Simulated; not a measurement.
## Run report: Os, band-structure calculation

- system: Os (Fm-3m, 1 atom in the cell)
- method: DFT, PBEsol, PAW with the program's default frozen-core files, scalar-relativistic, no spin polarisation

The structure derives from an entry of the Crystallography Open Database. It belongs to a series of runs on one base structure; here: PAW files in place of LAPW. Figures and captions count atoms from 1; the log counts them from 0 in places.

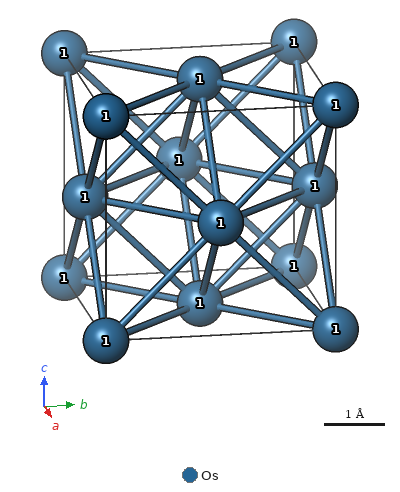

Figure 1. The structure as given in the input (ball-and-stick view of the cell 4 times as large as that of the calculation, set on its symmetry axes, seen slightly off an axis; atoms are numbered from 1 in the order of the input).

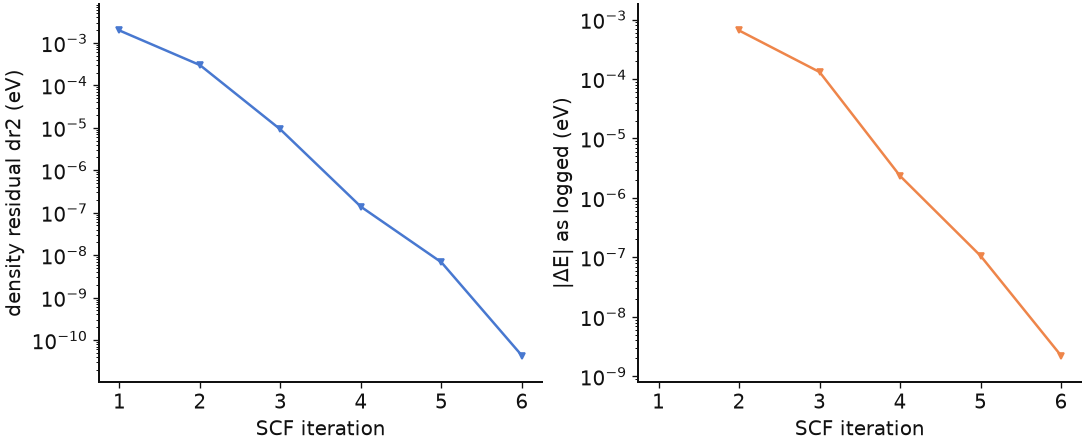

Figure 2. Convergence of the self-consistent field: density residual dr2 and size of the energy change against the SCF iteration. The residual falls at every step.

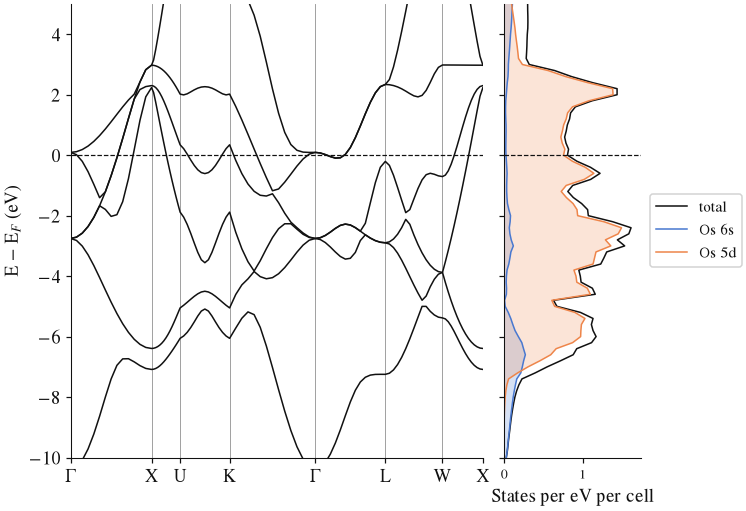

Figure 3. Band structure along Γ–X–U–K–Γ–L–W–X and density of states (projected on Löwdin-orthogonalised atomic shells), with energies from the Fermi level. Bands cross the Fermi level: a metal at this level of theory.

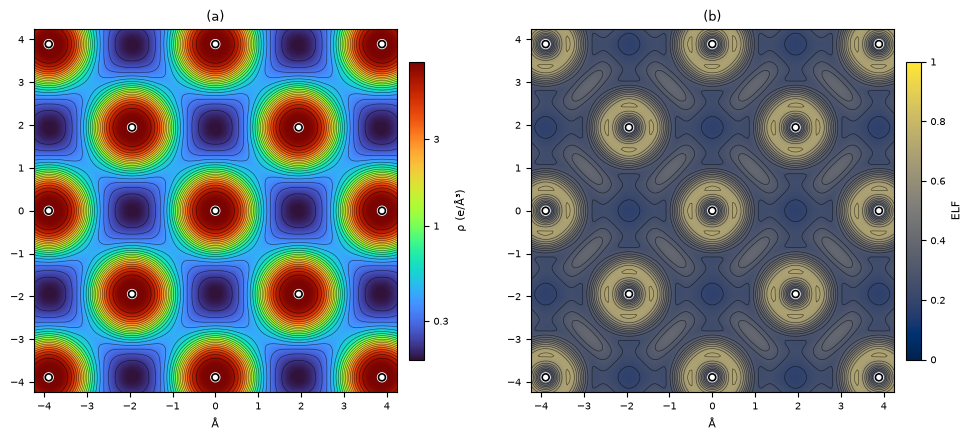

Figure 4. (a) valence electron density; (b) ELF on the (010) plane of the conventional cell. Circles mark the nuclei in the plane (Os). Os–Os (2.75 Å): ρ at the midpoint is about 0.43 e/Å³; the ELF is about 0.40 at the midpoint, which marks nearly free electrons, as in a simple metal. Away from the nuclei the density in this plane falls to 0.18 e/Å³ at its lowest. The strong features right at Os lie inside the PAW spheres (semicore, d or f shells) and say nothing about bonding. The fields are those of the smooth PAW valence density.

The input that produced these results follows, with the program's output.

The input:
```yaml
crystal:
  lattice:
    - [0.0, 1.945, 1.945]
    - [1.945, 0.0, 1.945]
    - [1.945, 1.945, 0.0]
  atoms:
    - { symbol: Os, position: [0.0, 0.0, 0.0] }
kpoints:
  mp_grid: { grid: [14, 14, 14] }
  band_path:
    path:
      - [0.0, 0.0, 0.0]
      - [0.5, 0.0, 0.5]
      - [0.625, 0.25, 0.625]
      - [0.375, 0.375, 0.75]
      - [0.0, 0.0, 0.0]
      - [0.5, 0.5, 0.5]
      - [0.5, 0.25, 0.75]
      - [0.5, 0.0, 0.5]
    npoints: 14
scf:
  occupations: { method: fermi_dirac, width: 0.05 }
hamiltonian:
  xc: pbesol
  pseudopotentials: { kind: paw }
output:
  forces: true
  stress: true
  eigenvalues: true
  efg: { contact_densities: true }
  populations: true
  bader: true
  dos: { projected: true, de: 0.2, e_range: [-14, 8] }
  write_density: true
  write_potential: true
  elf: true
  volumetric_format: npy
```

Launch command:
```bash
dft run input.yaml --threads 1 --pin off --max-ram 3072MiB --backend cpu --events-out ev --progress --plain --runs-dir out
```

The program's output:
```
Os: output.efg is read without spin–orbit coupling, which moves field gradients at and beside such atoms by some per cent and up to a factor of two; PAW files take it under magnetization.noncollinear and magnetization.spin_orbit
Engine: dft, x86_64-unknown-linux-gnu
Pseudopotentials: kind: paw
Pseudopotential: Os, paw, valence charge 16, recommended cutoff 420 eV (normal), Os.paw
Functional definition: PBEsol
  exchange = pbesol_x
  correlation = pbesol_c
Crystal: 1 atoms, lattice volume = 14.716 Å³
Basis set: ecut = 420 eV, 283 PW (Γ), exchange–correlation on 40×40×40 points (8 copies of the dense FFT grid, shifted against one another)
Bands: 12, of which v1, the nominal top of the filled ones, is band 8 counted from 1 (7 counted from 0)
Symmetry: 48 space group operations
Space group: Fm-3m (ITA 225), of the structure as read, at distance tolerance 2.5e-5 Å
k-points: 104 of 2744
Non-local potential: Os, projectors of the file, l = 0: 3, l = 1: 2, l = 2: 2, l = 3: 1
PAW form: soft (Blöchl's): semilocal exchange-correlation on the pseudo side does not see the compensation charge
PAW frozen core: Os, regenerated for the run's functional, and the local potential with it (the file was generated under x = pbe(κ = 0.804, μ = 0.2195149727645171), c = pbe(β = 0.06672455060314922))
PAW one-centre angular grid: Os, 590 points (default); XC on 64 Gauss nodes
Initial density: superposition of atomic densities (neutral atoms: chi_scale 0, normalization atom), corrected by the library's trained network
Initial wavefunctions: pseudopotential atomic-orbital guess
Functional: x = pbesol(κ = 0.804, μ = 0.12345679012345678), c = pbesol(β = 0.046)
SCF iter   1: F=—  HF=-11250.863110 eV  |F-HF|=—  |Δ(HF+E_count)|=         —  Δρ=7.30e-3  dr2=1.96e-3  ethr=1.77e-3  ⟨swp⟩=5.1  Hψ=6363  notcnv=0
preconditioner: auto → none  [metal: Δε(μ)=0.007 eV  Ē_g=11.484 eV  σ=0.050 eV  W_gap=0.03  n_scr=0 (ndim 8)  ℏωp=27.4 eV  f_vac=0.000  D(μ)=1.34/eV (n_scr^D=14)]
SCF iter   2: F=—  HF=-11250.862455 eV  |F-HF|=—  |Δ(HF+E_count)|=   6.55e-4  Δρ=3.39e-3  dr2=3.00e-4  ethr=1.22e-5  ⟨swp⟩=2.4  Hψ=2534  notcnv=0
SCF iter   3: F=—  HF=-11250.862586 eV  |F-HF|=—  |Δ(HF+E_count)|=   1.31e-4  Δρ=5.91e-4  dr2=9.13e-6  ethr=1.87e-6  ⟨swp⟩=1.0  Hψ=1241  notcnv=0
SCF iter   4: F=—  HF=-11250.862588 eV  |F-HF|=—  |Δ(HF+E_count)|=   2.34e-6  Δρ=6.12e-5  dr2=1.38e-7  ethr=5.71e-8  ⟨swp⟩=2.2  Hψ=1757  notcnv=0
iter 5 did not close the SCF: its close was put off for the readings that it lacked (scf_convergence_deferred on its scf_iter line)
SCF iter   5: F=-11250.862588 eV  HF=-11250.862588 eV  |F-HF|=4.92e-9  |Δ(HF+E_count)|=   1.06e-7  Δρ=7.62e-6  dr2=6.77e-9  ethr=8.66e-10  ⟨swp⟩=2.6  Hψ=1927  notcnv=0
SCF iter   6: F=-11250.862588 eV  HF=-11250.862588 eV  |F-HF|=9.09e-12  |Δ(HF+E_count)|=   2.22e-9  Δρ=9.84e-7  dr2=4.29e-11  ethr=4.23e-11  ⟨swp⟩=4.3  Hψ=6049  notcnv=0
SCF 1 converged in 6 iterations: F = -11250.862588 eV  dr2 = 4.29e-11
  greatest PAW one-centre occupation: 1.000 electrons in one spin orbital (limit 2), on the Os atom at site 0 (counted from 0), in its partial waves of l = 0
NSCF: frozen V_eff on 99 k-points
SCF converged after 6 iterations
Free energy (F): -11250.862588 eV
Harris-Foulkes:  -11250.862588 eV  (|F-HF|=9.09e-12)
Internal energy: -11250.852162 eV  (E = F + TS)
E sigma→0 (E₀):  -11250.857375 eV
Entropy (-TS):   -0.010426 eV (-10.426 meV/atom)
Fermi energy:    24.147036 eV
--- Per-component energies (eV) ---
  E_band       = -89.393565
  E_kinetic    = 560.017805
  E_local      = -835.242988  (includes V_loc(G=0)·N_el)
  E_nonlocal   = 0.926097
  E_hartree    = 339.619717
  E_xc         = -264.411009
  E_vxc        = -282.678643  (∫ρ·V_xc dr)
  E_paw        = -8879.616382  (= ΣΔE_a)
  E_vpaw       = -211.655346  (= ΣTr[D̂ρ^β])
  E_aug_tail   = -0.000092  (compensation charges beyond the density's cutoff)
  E_ewald      = -2172.393244
  E_core_change = 0.247933  (= ΣΔE_core)
  E_smearing   = -0.010426  (= −TS)
  E_closure    = 0.000000  (closes the sum)
  Σ components = -11250.862588   (vs F -11250.862588, Δ=0.00e0)
--- Forces (eV/Å), atoms counted from 1 ---
  atom   1  Os    -0.00000000    -0.00000000    -0.00000000
  max |Σ_I F_I| component: 1.48e-31 eV/Å
--- Stress (GPa, compression-positive) ---
      -19.932805      -0.000000      -0.000000
       -0.000000     -19.932805      -0.000000
        0.000000      -0.000000     -19.932805
  P = ⅓ Tr σ = -19.9328 GPa (-199.328 kbar)
--- PAW observables at the nuclei: V_zz in 10²¹ V/m², potentials from the cell's mean, atoms counted from 1 ---
  atom   1  Os V_zz =    +0.000000   η = 0.0000   by run symmetry: forbidden
            electrostatic potential = -15468.046910 V   contact ρ = 10298576.686145 e/Å³
--- Band table (eV; the first three rows and the last of 104) ---
  k-point 0: bands = ["-62.2189", "-21.1460", "-21.1460", "-21.1460", "13.7555", "21.3924", "21.3924", "21.3924", "24.2400", "24.2400", "37.5828", "43.0016"]
  k-point 1: bands = ["-62.2150", "-21.1935", "-21.1524", "-21.1524", "13.9834", "21.2571", "21.4929", "21.4929", "24.1681", "24.1681", "37.9946", "42.0345"]
  k-point 2: bands = ["-62.2039", "-21.3249", "-21.1701", "-21.1701", "14.6253", "20.9458", "21.7256", "21.7256", "24.0517", "24.0517", "39.0109", "40.3883"]
  k-point 103: bands = ["-62.1126", "-21.8059", "-21.6895", "-21.4917", "18.6383", "19.6222", "20.9995", "23.6296", "27.1306", "33.0641", "33.0982", "34.5243"]
--- Löwdin populations: 1 site ---
  site symbol       q [e]
     0     Os     15.8151
  spilling = 0.011558 (of n_electrons = 16.000000)
--- Bader charges: 1 site ---
  site symbol  charge [e]  shift [e]
     0     Os      0.0000     0.0000
  estimated error of the sums over rays = 6.5e-7 e
```

File bader_charges.tsv:
```
# site	symbol	x_ang	y_ang	z_ang	partial_charge_e	electrons	volume_ang3	relative_density_drop	shared_charge_e	partial_wave_shift_e
# quadrature_error_electrons = 6.5e-7
0	Os	0.0000	0.0000	0.0000	0.00000	76.00000	14.72	-	0.00000	0.00000
```

File dos.tsv:
```
# E-E_F[eV]	g_bin_mean(E)[states/eV]	N(E)
# format = dft-dos/2
# fermi_ev = 24.147036
# fermi_mp_grid = 14 14 14
# fermi_mp_shift = 0 0 0
# tetrahedron_fermi_ev = 24.191174
# g_bin_mean(E): the states in a bin one row spacing wide, centred on E, divided by that spacing. States that the method places at a single energy (under output.dos.method: tetrahedron, those of a tetrahedron whose four corners have one energy) are counted whole in the row whose bin holds that energy (on the edge of two bins, in the lower row). The sum of g_bin_mean over a run of rows, times the row spacing, is the number of states from half a spacing under the first of them to half a spacing over the last (a plain sum, not the trapezoid rule).
-14.000000	0.000000e0	8.000000e0
-13.800000	0.000000e0	8.000000e0
-13.600000	0.000000e0	8.000000e0
-13.400000	0.000000e0	8.000000e0
-13.200000	0.000000e0	8.000000e0
-13.000000	0.000000e0	8.000000e0
-12.800000	0.000000e0	8.000000e0
-12.600000	0.000000e0	8.000000e0
-12.400000	0.000000e0	8.000000e0
-12.200000	0.000000e0	8.000000e0
-12.000000	0.000000e0	8.000000e0
-11.800000	0.000000e0	8.000000e0
-11.600000	0.000000e0	8.000000e0
-11.400000	0.000000e0	8.000000e0
-11.200000	0.000000e0	8.000000e0
-11.000000	0.000000e0	8.000000e0
-10.800000	0.000000e0	8.000000e0
-10.600000	0.000000e0	8.000000e0
-10.400000	7.069194e-4	8.000000e0
-10.200000	1.854674e-2	8.001296e0
-10.000000	3.067030e-2	8.006633e0
-9.800000	4.276381e-2	8.013952e0
-9.600000	5.158941e-2	8.023558e0
-9.400000	5.952349e-2	8.034575e0
-9.200000	6.916286e-2	8.047427e0
-9.000000	7.860992e-2	8.062250e0
-8.800000	8.761395e-2	8.078838e0
-8.600000	9.802627e-2	8.097353e0
-8.400000	1.102722e-1	8.118147e0
-8.200000	1.236638e-1	8.141523e0
-8.000000	1.393512e-1	8.167696e0
-7.800000	1.607732e-1	8.197559e0
-7.600000	1.895221e-1	8.232397e0
-7.400000	2.288428e-1	8.273706e0
-7.200000	3.972127e-1	8.330349e0
-7.000000	5.492245e-1	8.428814e0
-6.800000	7.176680e-1	8.554150e0
-6.600000	8.784766e-1	8.718553e0
-6.400000	9.235868e-1	8.896078e0
-6.200000	1.111588e0	9.099042e0
-6.000000	1.168987e0	9.330727e0
-5.800000	1.130027e0	9.561966e0
-5.600000	1.109222e0	9.784469e0
-5.400000	1.130080e0	1.000609e1
-5.200000	9.703729e-1	1.022859e1
-5.000000	6.720387e-1	1.038605e1
-4.800000	6.294678e-1	1.050917e1
-4.600000	1.158404e0	1.067024e1
-4.400000	1.121759e0	1.092055e1
-4.200000	9.787784e-1	1.113158e1
-4.000000	9.686463e-1	1.132474e1
-3.800000	9.498624e-1	1.151508e1
-3.600000	1.227899e0	1.172601e1
-3.400000	1.267491e0	1.198422e1
-3.200000	1.303426e0	1.223682e1
-3.000000	1.531402e0	1.252227e1
-2.800000	1.438644e0	1.281792e1
-2.600000	1.584167e0	1.313124e1
-2.400000	1.612171e0	1.343354e1
-2.200000	1.379026e0	1.376473e1
-2.000000	1.070380e0	1.398475e1
-1.800000	1.061222e0	1.419537e1
-1.600000	9.858888e-1	1.441253e1
-1.400000	8.801788e-1	1.459063e1
-1.200000	8.103267e-1	1.476218e1
-1.000000	8.725325e-1	1.492325e1
-0.800000	1.100719e0	1.512775e1
-0.600000	1.219330e0	1.534127e1
-0.400000	1.097955e0	1.559663e1
-0.200000	9.259255e-1	1.579603e1
0.000000	8.061338e-1	1.596580e1
0.200000	8.197423e-1	1.612860e1
0.400000	7.868875e-1	1.629043e1
0.600000	7.701466e-1	1.644370e1
0.800000	7.901902e-1	1.659997e1
1.000000	8.042646e-1	1.675944e1
1.200000	8.327934e-1	1.692431e1
1.400000	8.456646e-1	1.708991e1
1.600000	9.063794e-1	1.726496e1
1.800000	1.118819e0	1.746292e1
2.000000	1.435062e0	1.771797e1
2.200000	1.435010e0	1.801692e1
2.400000	1.124201e0	1.827423e1
2.600000	8.580871e-1	1.846994e1
2.800000	6.432605e-1	1.862444e1
3.000000	3.215567e-1	1.871650e1
3.200000	2.828724e-1	1.877254e1
3.400000	2.877209e-1	1.882963e1
3.600000	2.913500e-1	1.888757e1
3.800000	2.933547e-1	1.894608e1
4.000000	2.964477e-1	1.900486e1
4.200000	3.028872e-1	1.906482e1
4.400000	3.042508e-1	1.912575e1
4.600000	3.036238e-1	1.918656e1
4.800000	3.015168e-1	1.924711e1
5.000000	3.009201e-1	1.930709e1
5.200000	3.047250e-1	1.936788e1
5.400000	3.022569e-1	1.942859e1
5.600000	2.996256e-1	1.948884e1
5.800000	2.924304e-1	1.954816e1
6.000000	2.789659e-1	1.960541e1
6.200000	2.696168e-1	1.966004e1
6.400000	2.726781e-1	1.971394e1
6.600000	2.693052e-1	1.976881e1
6.800000	2.387994e-1	1.982013e1
7.000000	2.044553e-1	1.986427e1
7.200000	1.776830e-1	1.990228e1
7.400000	1.531850e-1	1.993543e1
7.600000	1.202696e-1	1.996372e1
7.800000	1.648483e-1	1.998567e1
8.000000	3.441618e-1	2.003871e1
```

File populations.tsv:
```
# site	symbol	l	j	q
# orbitals = lowdin
# n_electrons = 16.000000
# spilling = 0.011558
0	Os	0_5S	-	1.986970
0	Os	0_6S	-	0.961785
0	Os	1_5P	-	5.996107
0	Os	2_5D	-	6.870202
```

File rho_z.tsv:
```
# z_ang	rho[e/angstrom^3]
# format = dft-planar-average/11
# lattice	0.000000000	1.945000000	1.945000000
# lattice	1.945000000	0.000000000	1.945000000
# lattice	1.945000000	1.945000000	0.000000000
# sites	1
# site	76	0.000000000	0.000000000	0.000000000
0.000000	1.993907e0
0.137532	1.948169e0
0.275065	1.808590e0
0.412597	1.578268e0
0.550129	1.285109e0
0.687661	9.822230e-1
0.825194	7.238775e-1
0.962726	5.421192e-1
1.100258	4.367163e-1
1.237790	3.854922e-1
1.375323	3.700510e-1
1.512855	3.854922e-1
1.650387	4.367163e-1
1.787919	5.421192e-1
1.925452	7.238775e-1
2.062984	9.822230e-1
2.200516	1.285109e0
2.338049	1.578268e0
2.475581	1.808590e0
2.613113	1.948169e0
```

File v_z.tsv:
```
# z_ang	v_es[eV]	v_tot[eV]
# format = dft-planar-average/11
# xc	pbesol
# density_cutoff_ev	1680
# datasets	Os=:simpson_from_first_knot:soft:shift=-879679
# lattice	0.000000000	1.945000000	1.945000000
# lattice	1.945000000	0.000000000	1.945000000
# lattice	1.945000000	1.945000000	0.000000000
# sites	1
# site	76	0.000000000	0.000000000	0.000000000
0.000000	2.534956e0	-1.482806e1
0.137532	2.968832e0	-1.426745e1
0.275065	4.233651e0	-1.261308e1
0.412597	6.231779e0	-9.965942e0
0.550129	8.829626e0	-6.507353e0
0.687661	1.185209e1	-2.508987e0
0.825194	1.505158e1	1.644467e0
0.962726	1.808454e1	5.482887e0
1.100258	2.054948e1	8.525379e0
1.237790	2.209865e1	1.039636e1
1.375323	2.260538e1	1.100017e1
1.512855	2.209865e1	1.039636e1
1.650387	2.054948e1	8.525379e0
1.787919	1.808454e1	5.482887e0
1.925452	1.505158e1	1.644467e0
2.062984	1.185209e1	-2.508987e0
2.200516	8.829626e0	-6.507353e0
2.338049	6.231779e0	-9.965942e0
2.475581	4.233651e0	-1.261308e1
2.613113	2.968832e0	-1.426745e1
```

Results in brief:

```tsv
quantity	value
outcome	converged
space group (tolerance 0.01 Å)	Fm-3m (225)
electrons treated	16
free energy	−11250.8626 eV
Fermi energy	24.147 eV
pressure	−19.93 GPa
field gradient V_zz (10²¹ V/m²)	zero at all sites
electronic character	metal
largest force (length of the vector)	under 0.001 eV/Å
hardware	1 thread of Intel Xeon (Sapphire Rapids), 64 GiB of memory available, shared host
wall time	6.5 s
peak memory	0.41 GiB
```

Notes:

The program warns: the field gradients leave out spin–orbit coupling. Spin–orbit coupling is left out, which matters for Os. The cell is under a tension of 19.9 GPa at this level, so it is not at its volume of zero pressure.
